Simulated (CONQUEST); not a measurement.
# Density-of-states run, with input and output: Ti2Cd

- system: Ti2Cd (6 atoms in the cell)
- method: Kohn-Sham DFT of a periodic cell, PBEsol, PseudoDojo NC PBEsol, no spin polarisation (CONQUEST 1.3)

The structure derives from an entry of the Crystallography Open Database. It belongs to a series of runs on one base structure; here: atoms moved at random by about 0.02 A.

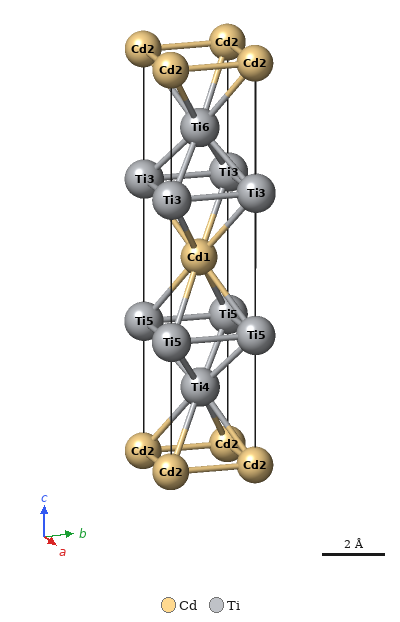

**Figure 1.** The structure (ball-and-stick view of the cell of the calculation, seen slightly off an axis; atoms are numbered from 1 in the order of the input).

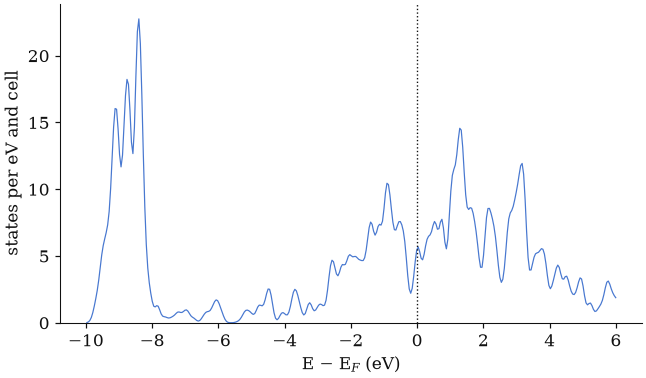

**Figure 2.** Density of states from the levels on the mesh of the run, whose fine structure reflects that mesh, with energies from the Fermi level of the run. At the top of the window the curve may fall because the computed bands end.

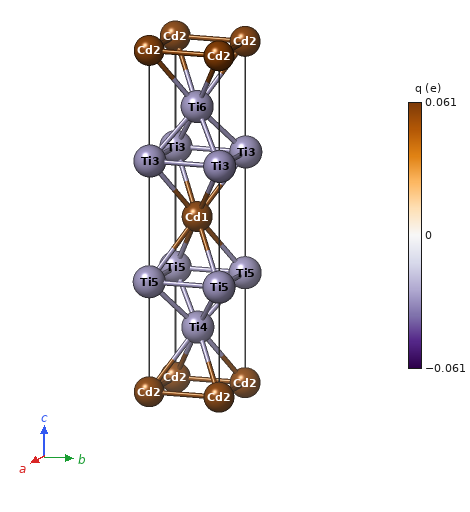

**Figure 3.** Mulliken charges, as the colour of each atom (ball-and-stick view of the cell of the calculation, seen slightly off an axis; atoms are numbered from 1 in the order of the input). By element: Cd +0.06 and Ti −0.03 e.

The input and output of the run follow.

**The input**
```
IO.Title Ti2Cd
IO.Coordinates coords.dat
IO.FractionalAtomicCoords T
IO.Iprint 2
IO.Iprint_init 1
General.NumberOfSpecies 2
General.PseudopotentialType hamann
AtomMove.TypeOfRun static
AtomMove.FullStress T
Grid.GridCutoff 100
DM.SolutionMethod diagon
Diag.MPMesh T
Diag.GammaCentred T
Diag.MPMeshX 8
Diag.MPMeshY 8
Diag.MPMeshZ 2
Diag.kT 0.00183747
minE.SCTolerance 1e-6
SC.MaxIters 100
IO.AtomChargeOutput T
SC.KerkerPreCondition T
SC.KerkerFactor 0.3
SC.LinearMixingFactor 0.3
IO.writeDOS T
IO.write_proj_DOS T
IO.DumpChargeDensity T
IO.DumpTotPot T
%block ChemicalSpeciesLabel
1 112.410 Cd
2 47.880 Ti
%endblock
```

Run as:
```bash
Conquest, then PostProcessCQ with the Process lines added to Conquest_input
```

**The program's output**
```
Simulation cell dimensions:     5.4141 a0 x     5.4141 a0 x    25.3601 a0

      Atomic coordinates (a0)
         Atom         X         Y         Z  Species
            1    2.6828    2.6813   12.6860        1
            2    5.3899    5.3883    0.0059        1
            3    0.0056    0.0381   17.1604        2
            4    2.7126    2.7452    4.4803        2
            5    0.0475    0.0019    8.1949        2
            6    2.7545    2.7089   20.8750        2

         Monkhorst-Pack mesh:   8 x   8 x   2 gamma-centred
        This calculation includes non-local pseudopotentials,
         with a maximum core radius of      8.22691935

    Job title: Ti2Cd
    Job to be run: static calculation

    Ground state search:
      Support functions represented with PAO basis
      1:1 PAO to SF mapping
      Non-spin-polarised electrons
      Solving for the K matrix using diagonalisation
      Using Fermi-Dirac smearing

    Integration grid size:     32 x   32 x  120

    Integration grid spacing:  0.169 a0 x 0.169 a0 x 0.211 a0

    Number of species:  2
    --------------------------------------------------------
    |   #  mass (au)  Charge (e)  SF Rad (a0)  NSF  Label  |
    --------------------------------------------------------
    |   1    112.410      20.000        6.974   19  Cd     |
    |   2     47.880      12.000        8.453   19  Ti     |
    --------------------------------------------------------
          SCF tolerance:                 0.00000100
          SCF iterations:               100

    LibXC version:  6. 2. 2
    Using the GGA functional Perdew, Burke & Ernzerhof SOL
    Using the GGA functional Perdew, Burke & Ernzerhof SOL

           radial cut-off to be used is taken to be max PAO cut-off radius for this species:    6.684721

           greatest ang. mom. for making density from PAOs:  2

           radial cut-off to be used is taken to be max PAO cut-off radius for this species:    8.226919

           greatest ang. mom. for making density from PAOs:  2
    Minimum blocs/proc is     1920. Maximum blocs/proc is     1920
    set_atom_dens: In set_atomic_density, electrons :      88.000000000000
 matrix_size & matrix_size_padH =          114         114

    Screened ion int: energy:    -473.232110714811 Ha

    new_SC_potl: Starting.  Tolerance:  0.10000E-05

    PulayMixSC: Starting Pulay mixing, A_up =  0.300 A_dn =  0.300
    PulayMixSC: Spin non-polarised calculation.
    PulayMixSC: with Kerker preconditioning, q0 =  0.300
          Harris-Foulkes Energy            :      -587.757351185445486 Ha
          GroundState Energy (E-(1/2)TS)   :      -587.758152317883173 Ha
          Free Energy (E-TS)               :      -587.758953450320860 Ha
          DFT Total Energy                 :      -587.012698100948910 Ha
          Total number of electrons        :        87.999999999999531
    PulayMixSC: Pulay iteration     1 residual:              0.20445E-02
          Harris-Foulkes Energy            :      -587.718833016424810 Ha
          GroundState Energy (E-(1/2)TS)   :      -587.719595158784387 Ha
          Free Energy (E-TS)               :      -587.720357301144077 Ha
          DFT Total Energy                 :      -587.148658967199935 Ha
          Total number of electrons        :        88.000034371053843
    PulayMixSC: Pulay iteration     2 residual:              0.16401E-02
          Harris-Foulkes Energy            :      -587.639398076075054 Ha
          GroundState Energy (E-(1/2)TS)   :      -587.640361237119009 Ha
          Free Energy (E-TS)               :      -587.641324398162965 Ha
          DFT Total Energy                 :      -587.430809201657326 Ha
          Total number of electrons        :        88.000125537547703
    PulayMixSC: Pulay iteration     3 residual:              0.88079E-03
          Harris-Foulkes Energy            :      -587.600036612887948 Ha
          GroundState Energy (E-(1/2)TS)   :      -587.600915243680447 Ha
          Free Energy (E-TS)               :      -587.601793874472833 Ha
          DFT Total Energy                 :      -587.582909178113937 Ha
          Total number of electrons        :        88.000144602312233
    PulayMixSC: Pulay iteration     4 residual:              0.41098E-03
          Harris-Foulkes Energy            :      -587.596465833434422 Ha
          GroundState Energy (E-(1/2)TS)   :      -587.597309520123986 Ha
          Free Energy (E-TS)               :      -587.598153206813549 Ha
          DFT Total Energy                 :      -587.592312958374691 Ha
          Total number of electrons        :        88.000119192745487
    PulayMixSC: Pulay iteration     5 residual:              0.18071E-03
          Harris-Foulkes Energy            :      -587.595735354153362 Ha
          GroundState Energy (E-(1/2)TS)   :      -587.596554112633498 Ha
          Free Energy (E-TS)               :      -587.597372871113748 Ha
          DFT Total Energy                 :      -587.595077497702846 Ha
          Total number of electrons        :        88.000121030107650
    PulayMixSC: Pulay iteration     6 residual:              0.92560E-04
          Harris-Foulkes Energy            :      -587.595611491656996 Ha
          GroundState Energy (E-(1/2)TS)   :      -587.596418557459401 Ha
          Free Energy (E-TS)               :      -587.597225623261807 Ha
          DFT Total Energy                 :      -587.595462094072218 Ha
          Total number of electrons        :        88.000124864003212
    PulayMixSC: Pulay iteration     7 residual:              0.52617E-04
          Harris-Foulkes Energy            :      -587.595556529860573 Ha
          GroundState Energy (E-(1/2)TS)   :      -587.596356199177990 Ha
          Free Energy (E-TS)               :      -587.597155868495520 Ha
          DFT Total Energy                 :      -587.595542456650492 Ha
          Total number of electrons        :        88.000124093336510
    PulayMixSC: Pulay iteration     8 residual:              0.19000E-04
          Harris-Foulkes Energy            :      -587.595554059811093 Ha
          GroundState Energy (E-(1/2)TS)   :      -587.596352733375852 Ha
          Free Energy (E-TS)               :      -587.597151406940498 Ha
          DFT Total Energy                 :      -587.595546894238510 Ha
          Total number of electrons        :        88.000124223123038
    PulayMixSC: Pulay iteration     9 residual:              0.14857E-04
          Harris-Foulkes Energy            :      -587.595556308146683 Ha
          GroundState Energy (E-(1/2)TS)   :      -587.596352478019412 Ha
          Free Energy (E-TS)               :      -587.597148647892027 Ha
          DFT Total Energy                 :      -587.595548174536248 Ha
          Total number of electrons        :        88.000124406171324
    PulayMixSC: Pulay iteration    10 residual:              0.81525E-05
          Harris-Foulkes Energy            :      -587.595556809367736 Ha
          GroundState Energy (E-(1/2)TS)   :      -587.596352661112064 Ha
          Free Energy (E-TS)               :      -587.597148512856393 Ha
          DFT Total Energy                 :      -587.595547890448529 Ha
          Total number of electrons        :        88.000123902661599
    PulayMixSC: Pulay iteration    11 residual:              0.66840E-05
          Harris-Foulkes Energy            :      -587.595553891564123 Ha
          GroundState Energy (E-(1/2)TS)   :      -587.596350683448577 Ha
          Free Energy (E-TS)               :      -587.597147475333031 Ha
          DFT Total Energy                 :      -587.595551282178121 Ha
          Total number of electrons        :        88.000123101416833
    PulayMixSC: Pulay iteration    12 residual:              0.43370E-05
          Harris-Foulkes Energy            :      -587.595552530844202 Ha
          GroundState Energy (E-(1/2)TS)   :      -587.596349929689040 Ha
          Free Energy (E-TS)               :      -587.597147328533765 Ha
          DFT Total Energy                 :      -587.595551965868708 Ha
          Total number of electrons        :        88.000123465886574
    PulayMixSC: Pulay iteration    13 residual:              0.32198E-05
          Harris-Foulkes Energy            :      -587.595551739107123 Ha
          GroundState Energy (E-(1/2)TS)   :      -587.596349510325467 Ha
          Free Energy (E-TS)               :      -587.597147281543926 Ha
          DFT Total Energy                 :      -587.595551662644766 Ha
          Total number of electrons        :        88.000125434988789
    PulayMixSC: Pulay iteration    14 residual:              0.17891E-05
          Harris-Foulkes Energy            :      -587.595551691935498 Ha
          GroundState Energy (E-(1/2)TS)   :      -587.596349471917051 Ha
          Free Energy (E-TS)               :      -587.597147251898605 Ha
          DFT Total Energy                 :      -587.595551631853368 Ha
          Total number of electrons        :        88.000125689175391
    PulayMixSC: Pulay iteration    15 residual:              0.14814E-05
          Harris-Foulkes Energy            :      -587.595551284067028 Ha
          GroundState Energy (E-(1/2)TS)   :      -587.596349129252872 Ha
          Free Energy (E-TS)               :      -587.597146974438715 Ha
          DFT Total Energy                 :      -587.595551223206598 Ha
          Total number of electrons        :        88.000125693867815
    PulayMixSC: Pulay iteration    16 residual:              0.94465E-06
    PulayMixSC: Reached SCF tolerance of  0.94465E-06 after     16 iterations
      | Number of electrons      =        88.000126
      |* band energy as 2Tr[K.H] =      -116.782841297616528 Ha
      |  screened ion-ion energy =      -473.232110714811370 Ha
      |  Ha correction           =         4.293961697650082 Ha
      |  XC correction           =        -1.874601848755074 Ha
      | GS Energy as E-(1/2)TS   =      -587.596349129252872 Ha
      | Free Energy as E-TS      =      -587.597146974438715 Ha
      |* Harris-Foulkes energy   =      -587.595551284067028 Ha
      |* DFT total energy        =      -587.595551223206598 Ha
      |  estimated accuracy      =        -0.000000060860430 Ha
    get_E_and_F: Change in energy during last step of electronic optimisation:  0.40787E-06

    BIBLIOGRAPHY: Please consider citing the following references in the conquest.bib file

    CONQUEST:         Bowler2002pt, Miyazaki2004, Nakata2020
    Basis:            Bowler2019
    DM:               Bowler:2006xr
    Pseudopotentials: Hamann2013, Bowler2019
    XC references from LibXC:
```

**File coords.dat**
```
    5.4140653471     0.0000000000     0.0000000000
    0.0000000000     5.4140653471     0.0000000000
    0.0000000000     0.0000000000    25.3601245925
6
  0.4955330000   0.4952390000   0.5002340000 1 T T T
  0.9955330000   0.9952390000   0.0002340000 1 T T T
  0.0010360000   0.0070420000   0.6766670000 2 T T T
  0.5010360000   0.5070420000   0.1766670000 2 T T T
  0.0087740000   0.0003530000   0.3231420000 2 T T T
  0.5087740000   0.5003530000   0.8231420000 2 T T T
```

**Results in brief**

```json
{"quantity": "outcome", "value": "converged"}
{"quantity": "space group (tolerance 0.01 Å)", "value": "C2 (5)"}
{"quantity": "electrons treated", "value": "88"}
{"quantity": "free energy", "value": "−15989.3329 eV"}
{"quantity": "Fermi energy of the self-consistent step", "value": "−6.171 eV"}
{"quantity": "gap on the k-point mesh", "value": "none (metallic)"}
{"quantity": "hardware", "value": "1 thread of Intel Xeon (Sapphire Rapids), 16 GiB of memory available, shared host"}
{"quantity": "wall time", "value": "4.1 min"}
{"quantity": "peak memory", "value": "1.2 GiB"}
```
